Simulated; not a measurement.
Single-point calculation of W₁₆PSe₃₁ (part 2 of 2)

Continued. System: W₁₆PSe₃₁ (defect cell, 48 atoms in the cell). Method: DFT PBE, scalar-relativistic, plane waves, PAW, spin-polarised; cutoff 420 eV, 1×1×1 k-mesh, Gaussian smearing of 0.05 eV, collinear spins. The structure derives from a Materials Project entry.

Output, continued:
```
  k-point 0 ↑: bands = ["-72.3158", "-72.3140", "-72.3140", "-72.3119", "-72.3119", "-72.3105", "-72.3058", "-72.3021", "-72.3021", "-72.2976", ... 226 levels left out ..., "-11.1511", "-11.1508", "-11.1347", "-11.1080", "-11.1080", "-10.9528", "-10.8884", "-10.8824", "-10.8824", "-10.8692", "-10.8692", "-10.8581", "-10.8581", "-10.8439", "-8.2554", "-4.5819", "-4.5704", "-4.5704", "-4.4315", "-3.7739", "-3.7655", "-3.7634", "-3.7633", "-3.7096", "-3.7096", "-3.5230", "-3.5228", "-3.5227", "-3.4995",
      "-3.4995", "-3.4210", "-3.3386", "-3.3386", "-3.3318", "-3.2020", "-3.1939", "-3.1939", "-3.1888", "-3.0978", "-3.0977", "-2.5745", "-2.5646", "-2.5645", "-2.5384", "-2.5356", "-2.5356", "-2.4638", "-2.4602", "-2.4601", "-2.3530", "-2.3529", "-2.3472", "-2.3471", "-2.3347", "-2.1281", "-1.9102", "-1.9102", "-1.8999", "-1.8766", "-1.8766", "-1.8757", "-1.7246", "-1.7246", "-1.7181", "-1.6557", "-1.6556", "-1.6307", "-1.4798", "-1.4760",
      "-1.4728", "-1.4727", "-1.3995", "-1.3994", "-1.2824", "-1.2641", "-1.2641", "-0.6668", "-0.6668", "-0.5909", "-0.5857", "-0.5857", "-0.5799", "-0.5568", "-0.5567", "-0.4640", "-0.4416", "-0.4415", "-0.4051", "-0.2408", "-0.2407", "-0.2182", "-0.2030", "-0.2029", "-0.1257", "0.0179", "0.0179", "0.0186", "0.0434", "0.0435", "0.0552", "0.0806", "0.0807", "0.0912", "0.1297", "0.1298", "0.3525", "0.4500", "0.4500", "0.6922",
      "0.6922", "0.7175", "0.7346", "0.7389", "0.7389", "0.7536", "0.7536", "0.7567", "0.8255", "0.8255", "1.0374", "1.1664", "1.1665", "1.1724", "1.1829", "1.2488", "1.2489", "1.4608", "3.6098", "3.6099", "3.6106", "3.6426", "3.6460", "3.6461", "3.7136", "3.7203", "3.7204", "3.7621", "3.7622", "3.8193", "4.0369", "4.0426", "4.0426", "4.0444", "4.0445", "4.0517", "4.0880", "4.1242", "4.1242", "4.3916",
      "4.3916", "4.4017", "4.4017", "4.4050", "4.4099", "4.4099", "4.4147", "4.4222", "4.4222", "4.4335", "4.4421", "4.4498", "4.4498", "4.5344", "4.5894", "4.5894", "4.6113", "4.6129", "4.6129", "4.6681", "4.6805", "4.6806", "4.8989", "4.8990", "5.3796", "5.3797", "5.4471", "5.5645", "5.5666", "5.5666", "5.5701", "5.7029", "5.7029", "5.8695", "6.0259", "6.0259", "6.0420", "6.0434", "6.1222", "6.1222",
      "6.1908", "6.2004", "6.2004", "6.3382", "6.3384", "6.3982", "6.5409", "6.8443", "7.1658", "7.1711", "7.2011"]
  k-point 0 ↓: bands = ["-72.3053", "-72.3024", "-72.3024", "-72.3016", "-72.3002", "-72.3002", "-72.2984", "-72.2979", "-72.2979", "-72.2963", ... 226 levels left out ..., "-11.1493", "-11.1476", "-11.1309", "-11.1050", "-11.1050", "-10.9508", "-10.8851", "-10.8811", "-10.8810", "-10.8681", "-10.8681", "-10.8541", "-10.8540", "-10.8398", "-8.0653", "-4.5736", "-4.5602", "-4.5602", "-4.4159", "-3.7646", "-3.7553", "-3.7548", "-3.7547", "-3.6929", "-3.6929", "-3.5180", "-3.5111", "-3.5111", "-3.4901",
      "-3.4900", "-3.3985", "-3.3325", "-3.3324", "-3.3145", "-3.1960", "-3.1881", "-3.1881", "-3.1839", "-3.0850", "-3.0849", "-2.5613", "-2.5565", "-2.5564", "-2.5248", "-2.5248", "-2.5203", "-2.4525", "-2.4476", "-2.4475", "-2.3455", "-2.3454", "-2.3405", "-2.3405", "-2.3246", "-2.0774", "-1.9034", "-1.9033", "-1.8912", "-1.8707", "-1.8707", "-1.8587", "-1.7171", "-1.7171", "-1.7116", "-1.6463", "-1.6462", "-1.5833", "-1.4744", "-1.4594",
      "-1.4593", "-1.4539", "-1.3862", "-1.3861", "-1.2726", "-1.2491", "-1.2491", "-0.6559", "-0.6559", "-0.5838", "-0.5792", "-0.5792", "-0.5701", "-0.5396", "-0.5395", "-0.4602", "-0.4366", "-0.4366", "-0.3884", "-0.2356", "-0.2355", "-0.2110", "-0.1926", "-0.1925", "-0.1081", "0.0206", "0.0233", "0.0233", "0.0509", "0.0510", "0.0628", "0.0871", "0.0871", "0.0983", "0.1467", "0.1467", "0.4528", "0.4620", "0.4620", "0.7096",
      "0.7096", "0.7387", "0.7435", "0.7559", "0.7559", "0.7685", "0.7685", "0.7823", "0.8631", "0.8632", "1.1352", "1.1781", "1.1861", "1.1862", "1.2333", "1.2803", "1.2804", "1.6955", "3.6229", "3.6268", "3.6268", "3.6571", "3.6598", "3.6598", "3.7436", "3.7442", "3.7444", "3.7964", "3.7964", "3.9009", "4.0501", "4.0503", "4.0503", "4.0582", "4.0582", "4.0587", "4.1007", "4.1389", "4.1389", "4.4098",
      "4.4099", "4.4156", "4.4182", "4.4182", "4.4277", "4.4277", "4.4335", "4.4335", "4.4382", "4.4572", "4.4659", "4.4705", "4.4705", "4.5478", "4.5971", "4.5971", "4.6195", "4.6195", "4.6215", "4.6829", "4.6935", "4.6936", "4.9234", "4.9235", "5.3883", "5.3884", "5.4617", "5.5728", "5.5730", "5.5730", "5.5756", "5.7212", "5.7213", "5.8887", "6.0366", "6.0366", "6.0507", "6.0546", "6.1342", "6.1342",
      "6.2020", "6.2058", "6.2058", "6.3900", "6.3901", "6.4343", "6.5600", "6.8620", "7.1802", "7.1876", "7.2161"]
--- Löwdin populations: 48 sites ---
  site symbol       q [e]    m [muB]
     0      W     13.6016     0.0330
     1      W     13.5982     0.0181
     2      W     13.6145     0.0811
     3      W     13.6145     0.0811
     4      W     13.5982     0.0180
     5      W     13.6047     0.0085
     6      W     13.5982     0.0180
     7      W     13.6016     0.0331
     8      W     13.6047     0.0085
     9      W     13.6047     0.0085
    10      W     13.6016     0.0330
    11      W     13.6030    -0.0033
    12      W     13.6145     0.0811
    13      W     13.6016     0.0331
    14      W     13.6016     0.0330
    15      W     13.6016     0.0331
    16      P      5.1094     0.3528
    17     Se     16.0925     0.0093
    18     Se     16.0933     0.0005
    19     Se     16.0924     0.0093
    20     Se     16.0876     0.0102
    21     Se     16.0876     0.0102
    22     Se     16.0876     0.0102
    23     Se     16.0924     0.0093
    24     Se     16.0876     0.0102
    25     Se     16.0876     0.0102
    26     Se     16.0933     0.0005
    27     Se     16.0933     0.0005
    28     Se     16.0876     0.0102
    29     Se     16.0965    -0.0024
    30     Se     16.0964    -0.0024
    31     Se     16.0964    -0.0024
    32     Se     16.1000    -0.0024
    33     Se     16.0879     0.0117
    34     Se     16.0924    -0.0007
    35     Se     16.0879     0.0117
    36     Se     16.1017    -0.0007
    37     Se     16.1017    -0.0007
    38     Se     16.1017    -0.0007
    39     Se     16.0879     0.0117
    40     Se     16.1018    -0.0007
    41     Se     16.1017    -0.0007
    42     Se     16.0924    -0.0007
    43     Se     16.0924    -0.0007
    44     Se     16.1018    -0.0007
    45     Se     16.0949    -0.0006
    46     Se     16.0949    -0.0006
    47     Se     16.0949    -0.0006
  spilling = 0.004576 (of n_electrons = 725.000000)
--- Bader charges: 48 sites ---
  site symbol  charge [e]  shift [e]    m [muB]
     0      W      1.0901     0.0022     0.0312
     1      W      1.0950     0.0022     0.0174
     2      W      1.0777     0.0023     0.0815
     3      W      1.0777     0.0023     0.0814
     4      W      1.0950     0.0022     0.0173
     5      W      1.0874     0.0022     0.0085
     6      W      1.0950     0.0022     0.0173
     7      W      1.0900     0.0022     0.0312
     8      W      1.0873     0.0022     0.0085
     9      W      1.0874     0.0022     0.0085
    10      W      1.0900     0.0022     0.0312
    11      W      1.0894     0.0022    -0.0039
    12      W      1.0776     0.0023     0.0814
    13      W      1.0900     0.0022     0.0312
    14      W      1.0901     0.0022     0.0312
    15      W      1.0901     0.0022     0.0312
    16      P     -0.5667     0.0017     0.3148
    17     Se     -0.5426     0.0011     0.0084
    18     Se     -0.5428     0.0011     0.0019
    19     Se     -0.5426     0.0011     0.0084
    20     Se     -0.5405     0.0011     0.0145
    21     Se     -0.5405     0.0011     0.0145
    22     Se     -0.5405     0.0011     0.0145
    23     Se     -0.5427     0.0011     0.0084
    24     Se     -0.5405     0.0011     0.0145
    25     Se     -0.5405     0.0011     0.0145
    26     Se     -0.5428     0.0011     0.0019
    27     Se     -0.5428     0.0011     0.0019
    28     Se     -0.5405     0.0011     0.0145
    29     Se     -0.5451     0.0011    -0.0008
    30     Se     -0.5451     0.0011    -0.0008
    31     Se     -0.5452     0.0011    -0.0008
    32     Se     -0.5288     0.0010    -0.0003
    33     Se     -0.5411     0.0011     0.0107
    34     Se     -0.5417     0.0011     0.0011
    35     Se     -0.5411     0.0011     0.0107
    36     Se     -0.5495     0.0011     0.0039
    37     Se     -0.5495     0.0011     0.0039
    38     Se     -0.5495     0.0011     0.0039
    39     Se     -0.5410     0.0011     0.0107
    40     Se     -0.5495     0.0011     0.0039
    41     Se     -0.5495     0.0011     0.0039
    42     Se     -0.5418     0.0011     0.0011
    43     Se     -0.5418     0.0011     0.0011
    44     Se     -0.5495     0.0011     0.0039
    45     Se     -0.5447     0.0011     0.0016
    46     Se     -0.5447     0.0011     0.0016
    47     Se     -0.5447     0.0011     0.0016
  estimated error of the sums over rays = 8.1e-4 e
```

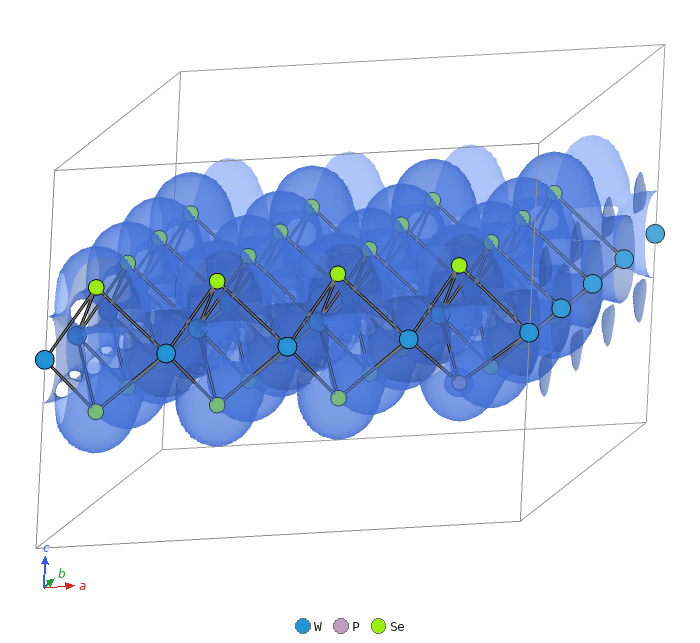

**Figure 1.** Isosurface of the valence charge density (pseudo) at 0.4 e/Å³ (blue), seen slightly off an axis. Sticks mark near contacts. At this value the density is joined into sheets; it holds about 85 % of the electrons treated as valence (semicore included). On the grid the lowest density along these lines, outside the cores, is 0.66 e/Å³ (P–W, 2.40 Å) and 0.56 e/Å³ (W–Se, 2.54 Å). The fields are those of the smooth PAW valence density.

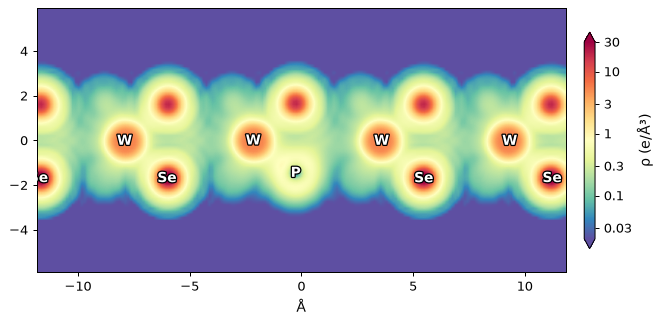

**Figure 2.** Valence pseudo-density on the (11̄0) plane of the calculation cell, a cut from vacuum to vacuum. The section cuts through W, P and Se sites. P–W (2.40 Å): ρ at the midpoint is about 0.66 e/Å³. W–Se (2.54 Å): the density is about 0.57 e/Å³ at the midpoint. The density dies away to nearly zero in the vacuum.

This output came from the following input.

Input file:
```yaml
crystal:
  lattice:
    - [-6.635875, 11.493672, 1.0e-06]
    - [6.635876, 11.493672, 2.0e-06]
    - [1.658969, 2.873418, -16.658142]
  atoms:
    - { symbol: W, position: [0.4999802749, 0.0004754568, -0.0004369296] }
    - { symbol: W, position: [0.4990948643, 0.2505635972, -0.000500962] }
    - { symbol: W, position: [0.7503207049, 0.0004357516, 0.0003240974], spin: 0.05 }
    - { symbol: W, position: [-0.0010650179, 0.0004392888, 0.0003207973], spin: 0.05 }
    - { symbol: W, position: [0.0002452528, 0.2505556665, -0.0004986213] }
    - { symbol: W, position: [4.66643e-05, 0.5001264631, -0.0006505681] }
    - { symbol: W, position: [0.0002431826, 0.7494190777, -0.0004983152] }
    - { symbol: W, position: [0.2494396363, 0.0004737358, -0.0004350221] }
    - { symbol: W, position: [0.2497670218, 0.2504026224, -0.0006510217] }
    - { symbol: W, position: [0.2497679775, 0.5001259971, -0.0006504401] }
    - { symbol: W, position: [0.499980553, 0.4997355435, -0.0004371267] }
    - { symbol: W, position: [0.4998668083, 0.750181285, -0.0005220084] }
    - { symbol: W, position: [0.7503225715, 0.2490520147, 0.0003215578], spin: 0.05 }
    - { symbol: W, position: [0.7501705164, 0.4997366907, -0.0004348885] }
    - { symbol: W, position: [0.7501693652, 0.750281953, -0.0004347442] }
    - { symbol: W, position: [0.2494377156, 0.7502747653, -0.0004354723] }
    - { symbol: P, position: [0.8331923885, 0.1051647473, 0.9128898549], spin: 0.17 }
    - { symbol: Se, position: [0.3332000749, 0.1086198192, 0.899046551] }
    - { symbol: Se, position: [0.3329243613, 0.3588614556, 0.8986486138] }
    - { symbol: Se, position: [0.3331988152, 0.608628876, 0.899047591] }
    - { symbol: Se, position: [0.5837774039, 0.1089041716, 0.8992038494] }
    - { symbol: Se, position: [0.5837795078, 0.3576866058, 0.8992049115] }
    - { symbol: Se, position: [0.8335078312, 0.357692184, 0.8992077722] }
    - { symbol: Se, position: [0.8331869634, 0.6086300938, 0.8990507386] }
    - { symbol: Se, position: [0.8335053797, 0.85917093, 0.8992064151] }
    - { symbol: Se, position: [0.08230412, 0.1088943967, 0.8992040625] }
    - { symbol: Se, position: [0.0833248204, 0.35886004, 0.8986491985] }
    - { symbol: Se, position: [0.083325836, 0.6084623599, 0.8986494985] }
    - { symbol: Se, position: [0.0823029871, 0.859169506, 0.8992056164] }
    - { symbol: Se, position: [0.3329357336, 0.8587791605, 0.8989565751] }
    - { symbol: Se, position: [0.583325163, 0.6083885634, 0.8989551126] }
    - { symbol: Se, position: [0.5833253462, 0.8587785028, 0.8989549316] }
    - { symbol: Se, position: [0.8331882571, 0.0576235216, 0.1030748862] }
    - { symbol: Se, position: [0.333096559, 0.0586646443, 0.0997192784] }
    - { symbol: Se, position: [0.3327744148, 0.3085624263, 0.1001429063] }
    - { symbol: Se, position: [0.3330951772, 0.558352915, 0.0997192299] }
    - { symbol: Se, position: [0.5821629709, 0.0591914987, 0.1004230973] }
    - { symbol: Se, position: [0.5821662412, 0.3084050141, 0.1004228784] }
    - { symbol: Se, position: [0.8341043981, 0.3084088127, 0.1004261916] }
    - { symbol: Se, position: [0.8334020165, 0.5583549069, 0.0997184455] }
    - { symbol: Se, position: [0.8341037461, 0.8072446932, 0.1004265204] }
    - { symbol: Se, position: [0.0833245304, 0.0591851868, 0.1004238916] }
    - { symbol: Se, position: [0.083403662, 0.3085621613, 0.1001421024] }
    - { symbol: Se, position: [0.0834039639, 0.5579349604, 0.1001425204] }
    - { symbol: Se, position: [0.0833246438, 0.8072471796, 0.1004236973] }
    - { symbol: Se, position: [0.3331152443, 0.8084482778, 0.0999173856] }
    - { symbol: Se, position: [0.5832346353, 0.5583255118, 0.099921281] }
    - { symbol: Se, position: [0.5832350825, 0.8084489558, 0.0999207679] }
magnetization:
  spin_polarized: true
basis:
  ecutwfc: 420
  fft_grid_basis: typed
kpoints:
  mp_grid: { grid: [1, 1, 1] }
hamiltonian:
  xc: pbe
  pseudopotentials: { kind: paw }
scf:
  occupations: { method: gaussian, width: 0.05 }
output:
  forces: true
  stress: false
  eigenvalues: true
  bader: true
  write_density: true
  volumetric_format: npy
  populations: true
```

Command:
```bash
dft run input.yaml --threads 8 --pin off --max-ram 16384MiB --backend cpu --events-out ev --progress --plain --runs-dir out
```

Key numbers:

- outcome: converged
- electrons treated: 725
- free energy: −336480.5481 eV
- Fermi energy: 1.578 eV
- gap on the k-point mesh: 0.23 eV
- net moment of the cell: 1.00 μB
- integrated absolute moment: 1.15 μB
- largest force (length of the vector): 0.018 eV/Å
- hardware: 8 threads of Arm Neoverse V2, 24 GiB of memory available, shared host
- wall time: 1.8 min (CPU time 14 min)
- peak memory: 5.7 GiB

Remarks:

The program warns: no lower state was ruled out. The mesh needn't hold the band edges, so the true gap of this method can differ. Spin–orbit coupling is left out, which matters for W. The k-point mesh may be coarse for a cell of this size, so the results may not be converged.
